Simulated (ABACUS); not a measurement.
# Single-point calculation of MoTe₂ (part 3 of 3)

The same run, continued: MoTe₂ (P2₁/m, 6 atoms in the cell); Kohn-Sham DFT of a periodic cell, PBE, PseudoDojo NC SR 0.4.1 PBE standard, no spin polarisation (ABACUS 3.10.1); cutoff 1129.27 eV, 4×8×1 k-mesh, fermi-dirac of 0.05 eV. The structure derives from a Materials Project entry.

Geometry of the input (Å; fractional positions):
```
6.3616  0.0000  0.0000
0.0000  3.4804  0.0000
-0.0857  0.0000  36.1759
Te 0.4293  0.7500  0.5407
Te 0.5707  0.2500  0.4593
Te 0.9208  0.2500  0.5565
Te 0.0792  0.7500  0.4435
Mo 0.1813  0.2500  0.4975
Mo 0.8187  0.7500  0.5025
```

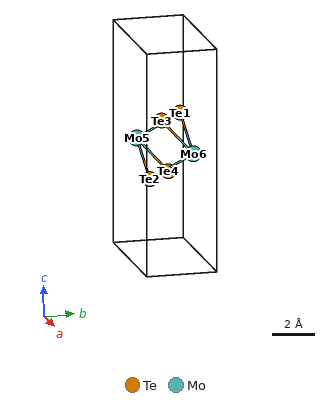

Figure 1. The structure as given in the input (ball-and-stick view of the cell of the calculation, with the vacuum cut short, seen slightly off an axis; atoms are numbered from 1 in the order of the input).

**File STRU**
```
ATOMIC_SPECIES
Te 127.6000 Te.upf
Mo 95.9500 Mo.upf

LATTICE_CONSTANT
1.8897261246

LATTICE_VECTORS
6.3616090156 0.0000000000 0.0000000000
0.0000000000 3.4804030600 0.0000000000
-0.0857412231 0.0000000000 36.1758904685

ATOMIC_POSITIONS
Direct

Te
0.0
4
0.4292511000 0.7500000000 0.5407035800 1 1 1
0.5707489000 0.2500000000 0.4592964200 1 1 1
0.9208478700 0.2500000000 0.5565273200 1 1 1
0.0791521300 0.7500000000 0.4434726800 1 1 1

Mo
0.0
2
0.1813475600 0.2500000000 0.4974653700 1 1 1
0.8186524400 0.7500000000 0.5025346300 1 1 1
```

**File KPT**
```
K_POINTS
0
Gamma
4 8 1 0 0 0
```

Command:
```bash
OMP_NUM_THREADS=1 mpirun -np 4 abacus > log
```

**Key numbers**

- outcome: converged
- space group (tolerance 0.01 Å): P2₁/m (11)
- electrons treated: 92
- free energy: −15239.5605 eV
- Fermi energy: −1.341 eV
- gap on the k-point mesh: none (metallic)
- pressure: 0.20 GPa
- largest force (length of the vector): 0.337 eV/Å
- hardware: 4 threads of Intel Xeon (Granite Rapids), 12 GiB of memory available, shared host
- wall time: 15 min (CPU time 61 min)
- peak memory: 6.1 GiB
